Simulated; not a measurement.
## C8N: geometry relaxation (part 3 of 4)

The same run, continued: C8N (slab, 9 atoms in the cell); DFT PBEsol, scalar-relativistic, plane waves, PAW, spin-polarised; cutoff 420 eV, 12×12×1 k-mesh, Gaussian smearing of 0.05 eV, collinear spins. The structure derives from an entry of the Crystallography Open Database. The input holds or restrains some coordinates. It belongs to a series of runs on one base structure; here: N over the place (0/4, 0/4) of the surface cell, its height relaxed.

Geometry of the input (Å; fractional positions):
```
2.4988  0.0000  0.0000
-1.2494  2.1640  0.0000
0.0000  0.0000  25.7639
C  0.3333  0.6667  0.3299
C  0.6667  0.3333  0.3502
C  0.6667  0.3333  0.4107
C  0.3333  0.6667  0.4310
C  0.3333  0.6667  0.5398
C  0.6667  0.3333  0.5404
C  0.6667  0.3333  0.6885
C  0.3333  0.6667  0.6885
N  0.3333  0.6667  0.7460
```

**The program's output, continued**
```
SCF iter   1: F=—  HF=-2342.702772 eV  |F-HF|=—  |Δ(HF+E_count)|=         —  Δρ=2.73e-3 (↑2.73e-3 ↓2.31e-3)  dr2=1.35e-2  dr2_m=5.93e-3  M=-0.024 μB ∫|m|=1.378 μB  β_m=0.30  ethr=3.54e-5  p=-0.038 e·Å  D=-4.99e-2 V/Å  ΔV_dip=1.29 eV  dr2_dipole=1.35e-3  V_vac-E_F(+/−)=6.40/5.11 eV  ⟨swp⟩=2.1  Hψ=3563  notcnv=0  defer=144
efield: sawtooth ramp at fractional position 0.0180 (handed on by an earlier solve), width 0.0400; the density the first Hamiltonian is built on has a dipole p = -0.038 e·Å; the dipole correction subtracts the counter field D = -4.99e-2 V/Å, which shifts the + side's vacuum level by +1.29 eV against the − side's; the planar-averaged density in the ramp window peaks in size at 6.9e-7 e/Å³
preconditioner: auto → none  [insulator: Δε(μ)=0.055 eV  Ē_g=14.789 eV  σ=0.050 eV  W_gap=0.55  n_scr=16 (ndim 8)  ℏωp=19.1 eV  f_vac=0.472  D(μ)=1.13/eV (n_scr^D=8)  ε∞_Penn≈2.7]
SCF iter   2: F=—  HF=-2342.712993 eV  |F-HF|=—  |Δ(HF+E_count)|=   1.02e-2  Δρ=2.77e-3 (↑2.35e-3 ↓2.77e-3)  dr2=1.01e-1  dr2_m=3.45e-3  M=-0.035 μB ∫|m|=1.377 μB  β_m=0.13  ethr=3.54e-5  p=-0.025 e·Å  D=-3.22e-2 V/Å  ΔV_dip=0.83 eV  dr2_dipole=2.83e-2  V_vac-E_F(+/−)=6.27/5.44 eV  ⟨swp⟩=2.4  Hψ=1615  notcnv=0  defer=144  recentre
preconditioner: auto → LDOS  [metal: Δε(μ)=0.020 eV  Ē_g=14.764 eV  σ=0.050 eV  W_gap=0.22  n_scr=16 (ndim 8)  ℏωp=19.1 eV  f_vac=0.472  D(μ)=1.55/eV (n_scr^D=10)]
spin=Collinear: LDOS preconditioning applied to the charge; magnetization (m = ρ↑ − ρ↓) channel mixes plain (no charge-response kernel on spin).
density mixer auto → msr1: a metal under ldos (density of states about μ 0.62 of a free-electron gas's, 16 screened modes)
SCF iter   3: F=—  HF=-2342.703291 eV  |F-HF|=—  |Δ(HF+E_count)|=   9.70e-3  Δρ=2.12e-3 (↑2.12e-3 ↓1.89e-3)  dr2=2.60e-3  dr2_m=4.27e-3  M=-0.024 μB ∫|m|=1.375 μB  β_m=0.13  ethr=3.54e-5  p=-0.037 e·Å  D=-4.76e-2 V/Å  ΔV_dip=1.23 eV  dr2_dipole=1.36e-4  V_vac-E_F(+/−)=6.37/5.15 eV  ⟨swp⟩=2.0  Hψ=1847  notcnv=0  defer=148
SCF iter   4: F=—  HF=-2342.704540 eV  |F-HF|=—  |Δ(HF+E_count)|=   1.25e-3  Δρ=1.69e-3 (↑1.69e-3 ↓1.54e-3)  dr2=2.11e-3  dr2_m=2.89e-3  M=-0.025 μB ∫|m|=1.372 μB  β_m=0.17  ethr=7.03e-6  p=-0.035 e·Å  D=-4.54e-2 V/Å  ΔV_dip=1.17 eV  dr2_dipole=5.05e-4  V_vac-E_F(+/−)=6.37/5.20 eV  ⟨swp⟩=1.9  Hψ=1010  notcnv=0  defer=148
SCF iter   5: F=—  HF=-2342.706221 eV  |F-HF|=—  |Δ(HF+E_count)|=   1.68e-3  Δρ=9.41e-4 (↑9.41e-4 ↓8.92e-4)  dr2=5.88e-4  dr2_m=9.91e-4  M=-0.022 μB ∫|m|=1.365 μB  β_m=0.30  ethr=5.70e-6  p=-0.037 e·Å  D=-4.77e-2 V/Å  ΔV_dip=1.23 eV  dr2_dipole=7.66e-6  V_vac-E_F(+/−)=6.37/5.14 eV  ⟨swp⟩=2.0  Hψ=1338  notcnv=0  defer=148
SCF iter   6: F=—  HF=-2342.707159 eV  |F-HF|=—  |Δ(HF+E_count)|=   9.38e-4  Δρ=1.64e-4 (↑1.60e-4 ↓1.64e-4)  dr2=1.43e-4  dr2_m=2.37e-5  M=-0.017 μB ∫|m|=1.358 μB  β_m=0.46  ethr=1.59e-6  p=-0.038 e·Å  D=-4.88e-2 V/Å  ΔV_dip=1.26 eV  dr2_dipole=6.78e-5  V_vac-E_F(+/−)=6.39/5.13 eV  ⟨swp⟩=2.5  Hψ=1599  notcnv=0  defer=148
iter 7 did not close the SCF: its close was put off for a magnetic moment that had not settled (scf_convergence_deferred on its scf_iter line)
SCF iter   7: F=-2342.707144 eV  HF=-2342.707169 eV  |F-HF|=2.49e-5  |Δ(HF+E_count)|=   1.03e-5  Δρ=8.35e-5 (↑8.35e-5 ↓7.70e-5)  dr2=2.74e-5  dr2_m=6.25e-6  M=-0.014 μB ∫|m|=1.355 μB  β_m=0.56  ethr=2.70e-7  p=-0.037 e·Å  D=-4.83e-2 V/Å  ΔV_dip=1.24 eV  dr2_dipole=6.97e-6  V_vac-E_F(+/−)=6.40/5.15 eV  ⟨swp⟩=20.7  Hψ=12010  notcnv=0
iter 8 did not close the SCF: its close was put off for a magnetic moment that had not settled (scf_convergence_deferred on its scf_iter line)
SCF iter   8: F=-2342.707175 eV  HF=-2342.707175 eV  |F-HF|=5.17e-7  |Δ(HF+E_count)|=   6.13e-6  Δρ=5.45e-5 (↑5.45e-5 ↓4.77e-5)  dr2=3.53e-6  dr2_m=3.09e-6  M=-0.013 μB ∫|m|=1.354 μB  β_m=0.71  ethr=7.42e-8  p=-0.037 e·Å  D=-4.81e-2 V/Å  ΔV_dip=1.24 eV  dr2_dipole=6.47e-7  V_vac-E_F(+/−)=6.40/5.16 eV  ⟨swp⟩=14.7  Hψ=9942  notcnv=0
SCF iter   9: F=-2342.707177 eV  HF=-2342.707181 eV  |F-HF|=3.89e-6  |Δ(HF+E_count)|=   5.41e-6  Δρ=3.98e-5 (↑3.78e-5 ↓3.98e-5)  dr2=4.88e-6  dr2_m=1.44e-6  M=-0.011 μB ∫|m|=1.352 μB  ethr=9.54e-9  p=-0.037 e·Å  D=-4.81e-2 V/Å  ΔV_dip=1.24 eV  dr2_dipole=6.09e-7  V_vac-E_F(+/−)=6.40/5.16 eV  ⟨swp⟩=14.1  Hψ=9551  notcnv=0
SCF 2 converged in 9 iterations: F = -2342.707177 eV  dr2 = 4.88e-6
[... from here on the iterations of each SCF are left out, up to the last one ...]
relax step   2: F+E_penalty+E_count = -2342.70717669 eV  Δ(F+E_penalty+E_count) = -2.591e-2 eV  max|allowed force component| = 8.508e-1 eV/Å  Δτ_max = 0.0232 Å  (9 SCF iters, dr2 threshold 1.00e-4 eV, accepted)
efield: sawtooth ramp at fractional position 0.0180 (handed on by an earlier solve), width 0.0400; the density the first Hamiltonian is built on has a dipole p = -0.037 e·Å; the dipole correction subtracts the counter field D = -4.81e-2 V/Å, which shifts the + side's vacuum level by +1.24 eV against the − side's; the planar-averaged density in the ramp window peaks in size at 5.0e-7 e/Å³
preconditioner: auto → none  [insulator: Δε(μ)=0.058 eV  Ē_g=14.726 eV  σ=0.050 eV  W_gap=0.55  n_scr=16 (ndim 8)  ℏωp=19.1 eV  f_vac=0.471  D(μ)=1.33/eV (n_scr^D=10)  ε∞_Penn≈2.7]
preconditioner: auto → LDOS  [metal: Δε(μ)=0.066 eV  Ē_g=14.709 eV  σ=0.050 eV  W_gap=0.48  n_scr=16 (ndim 8)  ℏωp=19.1 eV  f_vac=0.471  D(μ)=1.58/eV (n_scr^D=10)]
spin=Collinear: LDOS preconditioning applied to the charge; magnetization (m = ρ↑ − ρ↓) channel mixes plain (no charge-response kernel on spin).
density mixer auto → msr1: a metal under ldos (density of states about μ 0.64 of a free-electron gas's, 16 screened modes)
SCF 3 converged in 12 iterations: F = -2342.724774 eV  dr2 = 8.04e-7
relax step   3: F+E_penalty+E_count = -2342.72477431 eV  Δ(F+E_penalty+E_count) = -1.760e-2 eV  max|allowed force component| = 1.193e-1 eV/Å  Δτ_max = 0.0374 Å  (12 SCF iters, dr2 threshold 4.52e-5 eV, accepted)
efield: sawtooth ramp at fractional position 0.0180 (handed on by an earlier solve), width 0.0400; the density the first Hamiltonian is built on has a dipole p = -0.035 e·Å; the dipole correction subtracts the counter field D = -4.61e-2 V/Å, which shifts the + side's vacuum level by +1.19 eV against the − side's; the planar-averaged density in the ramp window peaks in size at 2.3e-7 e/Å³
preconditioner: auto → LDOS  [metal: Δε(μ)=0.028 eV  Ē_g=14.712 eV  σ=0.050 eV  W_gap=0.30  n_scr=16 (ndim 8)  ℏωp=19.1 eV  f_vac=0.470  D(μ)=1.43/eV (n_scr^D=10)]
spin=Collinear: LDOS preconditioning applied to the charge; magnetization (m = ρ↑ − ρ↓) channel mixes plain (no charge-response kernel on spin).
density mixer auto → msr1: a metal under ldos (density of states about μ 0.73 of a free-electron gas's, 16 screened modes)
SCF 4 converged in 10 iterations: F = -2342.725200 eV  dr2 = 2.63e-8
relax step   4: F+E_penalty+E_count = -2342.72519961 eV  Δ(F+E_penalty+E_count) = -4.253e-4 eV  max|allowed force component| = 5.530e-3 eV/Å  Δτ_max = 0.0068 Å  (10 SCF iters, dr2 threshold 8.89e-7 eV, accepted)
iter 1 solved again at ethr=7.10e-11 eV; its pass at ethr=3.10e-3 eV (dr2=2.63e-8 eV) is discarded
SCF iter   1: F=—  HF=-2342.725200 eV  |F-HF|=—  |Δ(HF+E_count)|=         —  Δρ=3.59e-6 (↑3.59e-6 ↓1.99e-6)  dr2=2.63e-8  dr2_m=6.18e-9  M=-0.010 μB ∫|m|=1.351 μB  β_m=1.20  ethr=7.10e-11  p=-0.035 e·Å  D=-4.58e-2 V/Å  ΔV_dip=1.18 eV  dr2_dipole=7.54e-10  V_vac-E_F(+/−)=6.34/5.17 eV  ⟨swp⟩=1.0  Hψ=3116  notcnv=0
efield: sawtooth ramp at fractional position 0.0180 (handed on by an earlier solve), width 0.0400; the density the first Hamiltonian is built on has a dipole p = -0.035 e·Å; the dipole correction subtracts the counter field D = -4.58e-2 V/Å, which shifts the + side's vacuum level by +1.18 eV against the − side's; the planar-averaged density in the ramp window peaks in size at 2.4e-7 e/Å³
preconditioner: auto → LDOS  [metal: Δε(μ)=0.075 eV  Ē_g=14.712 eV  σ=0.050 eV  W_gap=0.49  n_scr=16 (ndim 8)  ℏωp=19.1 eV  f_vac=0.470  D(μ)=1.40/eV (n_scr^D=10)]
spin=Collinear: LDOS preconditioning applied to the charge; magnetization (m = ρ↑ − ρ↓) channel mixes plain (no charge-response kernel on spin).
iter 2 did not close the SCF: its close was put off for a magnetic moment that had not settled (scf_convergence_deferred on its scf_iter line)
SCF iter   2: F=-2342.725200 eV  HF=-2342.725200 eV  |F-HF|=3.75e-9  |Δ(HF+E_count)|=   1.76e-8  Δρ=2.37e-6 (↑2.37e-6 ↓1.14e-6)  dr2=2.26e-8  dr2_m=2.08e-9  M=-0.010 μB ∫|m|=1.351 μB  β_m=0.39  ethr=7.10e-11  p=-0.035 e·Å  D=-4.58e-2 V/Å  ΔV_dip=1.18 eV  dr2_dipole=1.11e-9  V_vac-E_F(+/−)=6.34/5.16 eV  ⟨swp⟩=10.7  Hψ=6894  notcnv=0
density mixer auto → msr1: a metal under ldos (density of states about μ 0.72 of a free-electron gas's, 16 screened modes)
iter 3 did not close the SCF: its close was put off for a magnetic moment that had not settled (scf_convergence_deferred on its scf_iter line)
SCF iter   3: F=-2342.725200 eV  HF=-2342.725200 eV  |F-HF|=1.32e-8  |Δ(HF+E_count)|=   1.33e-8  Δρ=2.05e-6 (↑2.05e-6 ↓1.17e-6)  dr2=2.26e-8  dr2_m=2.05e-9  M=-0.010 μB ∫|m|=1.351 μB  β_m=0.38  ethr=6.10e-11  p=-0.035 e·Å  D=-4.58e-2 V/Å  ΔV_dip=1.18 eV  dr2_dipole=4.38e-9  V_vac-E_F(+/−)=6.34/5.17 eV  ⟨swp⟩=9.2  Hψ=6846  notcnv=0
SCF iter   4: F=-2342.725200 eV  HF=-2342.725200 eV  |F-HF|=3.12e-10  |Δ(HF+E_count)|=   1.02e-8  Δρ=1.05e-6 (↑1.05e-6 ↓8.31e-7)  dr2=2.62e-9  dr2_m=9.26e-10  M=-0.010 μB ∫|m|=1.351 μB  ethr=6.10e-11  p=-0.035 e·Å  D=-4.58e-2 V/Å  ΔV_dip=1.18 eV  dr2_dipole=7.05e-11  V_vac-E_F(+/−)=6.34/5.17 eV  ⟨swp⟩=8.9  Hψ=6980  notcnv=0
SCF 5 converged in 4 iterations: F = -2342.725200 eV  dr2 = 2.62e-9
relax step   5: F+E_penalty+E_count = -2342.72519964 eV  Δ(F+E_penalty+E_count) = -2.326e-8 eV  max|allowed force component| = 5.626e-3 eV/Å  Δτ_max = 0.0000 Å  (4 SCF iters, accepted)
```

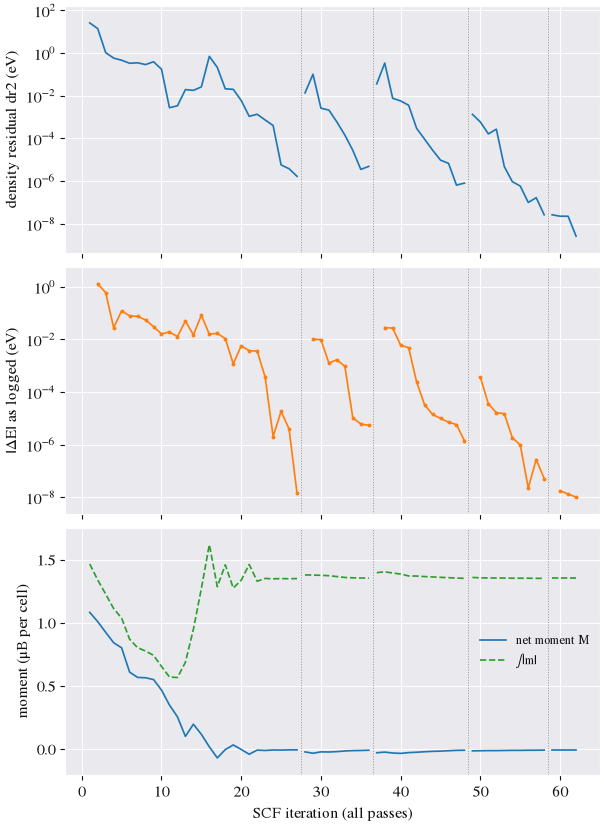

Convergence of the self-consistent field: density residual dr2, size of the energy change and magnetic moment against the SCF iteration. The dotted lines part the SCF passes of the relaxation: geometry steps, rejected trials and re-solves on a re-selected basis. The 5 passes take 4 to 27 iterations each, 62 in all. The net moment goes from 1.1 to 0.0 μB per cell.

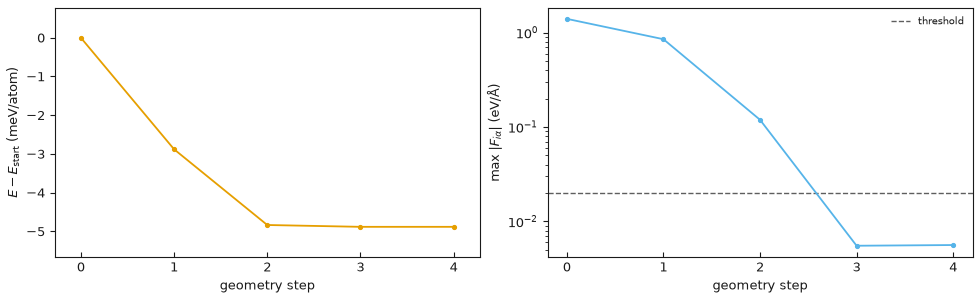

Progress of the restrained relaxation, step by step (the first geometry is step 0 here and step 1 in the log).

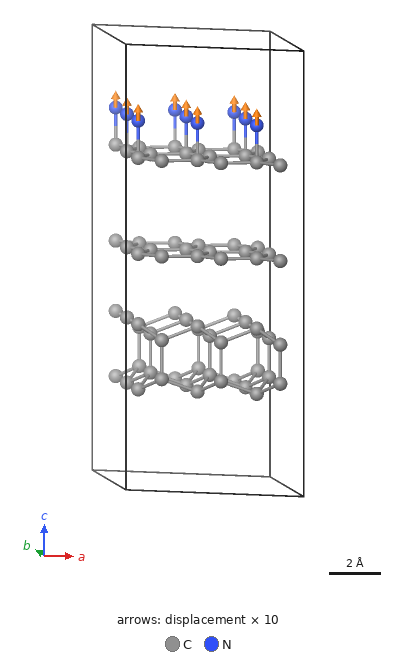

The starting structure with the displacements as orange arrows, magnified 10 times (ball-and-stick view of the 3 × 3 repeat of the cell, with the vacuum cut short, seen slightly off an axis). The largest move is that of N9, 0.067 Å. C stays in place. The cell stays as it was. Among the contacts that change: C8–N9 1.480 → 1.547 Å. The energy falls by 4.9 meV per atom in 4 geometry steps. Largest force component left free by the constraints: 1.4 eV/Å at the start, 0.0056 eV/Å at the end. (Atoms are counted from 1 in the order of the input.)

```
WARN: The output density's exchange-correlation potential varies sharply where the density is thin. Do not read a vacuum level from v_tot or v_xc, or from such a field of the output density. On a cell that repeats whose density bears no net charge and no dipole along the vacuum's axis use v_es (v_loc + v_h of the components); under efield.dipole_correction with no amplitude use v_es + v_field, which holds any external_charges[].barrier, or the levels of the report's work_function block, which leave it out; under a non-zero efield.amplitude the vacuum is tilted and has no level; on a cell that repeats and bears such a dipole with no correction it is tilted too, and efield.dipole_correction with no amplitude gives each side of its ramp a level where efield: is served; in a cell that repeats whose density bears a net charge (total_charge, or a fill off its count) it is curved and has none; of a slab under crystal.periodic whose density bears no net charge use v_es, which has a level on each side, short of where the two are joined; of another it falls or rises all the way out and has none; of a slab beside external_charges read slab_vacuum_level instead, which it has where they leave it neutral. The grid or the basis barely resolves most such structure, and the values can differ between equally converged runs; as a rule a tighter scf.convergence.dr2_threshold does not remove it. Where the density itself ripples (under the LDA too) a higher basis.ecutwfc lessens it. The files hold the spikes' plane waves up to the density's cutoff. Files: v_tot_of_output_density and the like, and their columns of v_z.tsv (output.write_potential); v_xc_of_output_density and the like, and their columns of v_comp_z.tsv (output.write_potential_components). Measured: with its Gaussian average of σ = 0.25 Å subtracted twice, the exchange-correlation potential is over 0.1 eV at 1732 of the grid points where the equally averaged density (valence and model cores) is under 1e-3 e/Å³, and 1.27 eV at the most among them, at an averaged density of 6.6e-8 e/Å³. The input density's (outcome.potential() and, of a run that writes arrays, v_tot and v_xc) is over 0.1 eV, so measured, at 432 points of its own thin density, 0.853 eV at the most. See output.write_potential in the manual, Limitations
SCF converged after 4 iterations
Magnetization: -0.0103 μB (18.4949 up, 18.5051 down)
Absolute magnetization: 1.3509 μB (∫|ρ↑−ρ↓|, with the PAW one-centre terms)
Spin contamination: 0.5313 ħ² per cell (⟨S²⟩ above its minimum at these occupations)
Per-site moments (μB) at R_I (Å): [(-0.2712759484089045, 0.6329536511788084), (0.03472864867985704, 0.6329536511788084), (-0.03714153534532873, 0.6329536515407745), (0.25602064607949204, 0.6329536515407745), (-0.009144181511182639, 0.5951427275791195), (0.030709329776202714, 0.5951427275791195), (-0.0016441250718337793, 0.5951102397947252), (0.00027343497823649774, 0.5951102397947252), (-0.00176934515798367, 0.6383116722546605)]
Free energy (F): -2342.725200 eV
Harris-Foulkes:  -2342.725200 eV  (|F-HF|=3.12e-10)
Internal energy: -2342.723451 eV  (E = F + TS)
E sigma→0 (E₀):  -2342.724325 eV
Entropy (-TS):   -0.001749 eV (-0.194 meV/atom)
Fermi energy:    1.574957 eV
Dipole field:    D = -0.045793 V/Å  (p = -0.035257 e·Å, saw-weighted, corrected)
Work function:   Φ+ = 6.3448 eV   Φ− = 5.1650 eV
Levels:          The Fermi level and band energies are counted from a zero that moves with the ramp; work functions are not
```

Run time: the PBEsol relaxation behind this (9 atoms in its input) took 29 s of wall time on 2 threads of AMD EPYC 9R45 (Zen 5), with a peak memory of 0.49 GiB. Command: `dft run input.yaml --threads 2 --pin off --max-ram 5120MiB --backend cpu --events-out ev --progress --plain --runs-dir out`. The host was shared with other jobs. The program was a development build.
